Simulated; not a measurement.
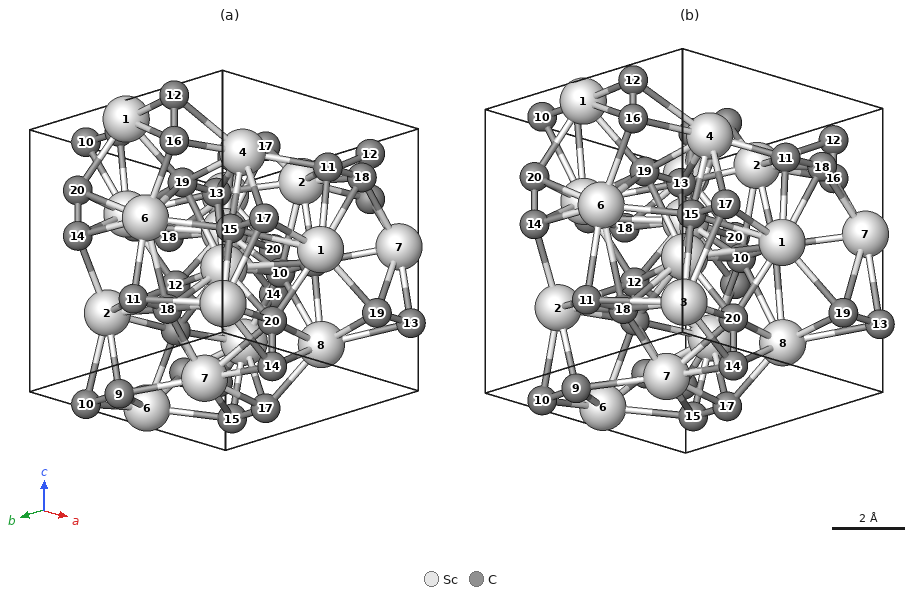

Left: solid Sc$_{2}$C$_{3}$ (set up in I-43d) in its unrelaxed database cell. Right: the same structure after one change, at the same scale. The picture is a ball-and-stick view of the conventional cell (2 times the calculation's cell), seen from a free direction. Lengths and directions refer to the drawn axes.

The calculation used DFT PBE, scalar-relativistic, plane waves, PAW. (plane-wave cutoff 420 eV; occupations gaussian; smearing width 0.1 eV; no spin polarisation) The k-mesh is chosen for each cell (8×8×8, 6×6×6).

Which change leads from the left to the right?

Answer. The cell is strained by +8.3 % along c and +2.3 % across it (volume +13.3 %) and atoms are displaced by up to 0.21 Å (root mean square over those that move 0.16 Å) relative to the cell. No relaxation follows.

What does the change do?

Answer. Among the bonded contacts that change: C–Sc 2.344 → 2.328 to 2.754 Å, C–Sc 2.653 → 2.650 to 2.993 Å, C–Sc 2.428 → 2.213 to 2.687 Å, C–C 1.336 → 1.126 to 1.399 Å. The space group (tolerance 0.01 Å) goes from I-43d (No. 220) to I-4 (No. 82). It costs 223 meV per atom. (The two runs use different k-meshes.) Pressure: −0.7 GPa before, −9.3 GPa after. The principal stresses (compression positive) are −5.6 GPa along c and −11.1 GPa across it. The largest forces, 17 eV/Å, act on 2 C atoms of the calculation's cell. The forces point partly back along the displacements (cosine −0.45).

Time and hardware: of two timed runs behind this (PBE single point; inputs of 20 atoms), the shorter took 17 s of wall time and the longer 25 s, on 4 threads of Arm Neoverse V2. Launch command: `dft run input.yaml --threads 4 --pin off --max-ram 7168MiB --backend cpu --events-out ev --progress --plain --runs-dir out`. The hosts were shared with other jobs. The program was a development build.
